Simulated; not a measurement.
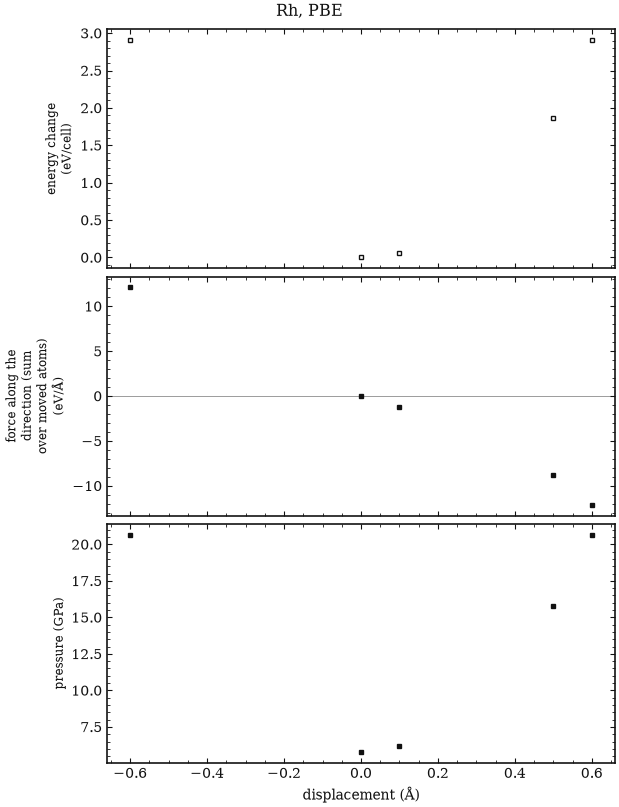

The figure shows the energy change, force along the direction (sum over moved atoms) and pressure against displacement for Rh, space group Fm-3m (No. 225).

Starting cell:
```xyz
8
Lattice="0.0000 -3.8031 -3.8031 -3.8031 -3.8031 0.0000 -3.8031 0.0000 -3.8031" Properties=species:S:1:pos:R:3 pbc="T T T"
Rh   -3.8031   -3.8031   -3.8031
Rh   -1.9016   -1.9016   -3.8031
Rh   -1.9016   -3.8031   -1.9016
Rh    0.0000   -1.9016   -1.9016
Rh   -3.8031   -1.9016   -1.9016
Rh   -1.9016    0.0000   -1.9016
Rh   -1.9016   -1.9016    0.0000
Rh    0.0000    0.0000    0.0000
```

How it was computed, with an electronic-structure code: one atom of a crystal moved along a line, all else fixed, by plane-wave density functional theory with PAW datasets, free energies less that of the undisturbed cell, pressure positive in compression; scalar-relativistic. Level: PBE, no spin polarisation.

wave cutoff 420 eV; k mesh 12×12×12; occupations Gaussian; smearing width 0.15 eV; k shift (0, 0, 0) (mesh steps); start as given; moved atom 1; direction (0.7071, 0.7071, 0) (Cartesian unit vector).

The points at displacement −0.4, 0.2 and 0.6 follow from computed ones by symmetry.

The points at displacement −0.4 Å, −0.2 Å, 0.2 Å, 0.3 Å and 0.4 Å are left out of the plot. What values does the calculation give there?

```tsv
displacement (Å)	energy change (eV/cell)	force along the direction (sum over moved atoms) (eV/Å)	pressure (GPa)
-0.4	1.12	6.3	12.0
-0.2	0.25	2.6	7.3
0.2	0.25	-2.6	7.3
0.3	0.59	-4.2	9.2
0.4	1.12	-6.3	12.0
```

Caveats: reference crystal is not relaxed.

Time and hardware: 7 of the runs behind this (PBE single point; inputs of 8 atoms) took 26 s to 1.9 min of wall time each (median 69 s), on 2 threads of Arm Neoverse V2 or Intel Xeon Platinum 8259CL (Skylake/Cascade Lake). Launch command: `dft run input.yaml --threads 2 --pin off --max-ram 5120MiB --backend cpu --events-out ev --progress --plain --runs-dir out`. The hosts were shared, so the times are rough. The program was a development build.
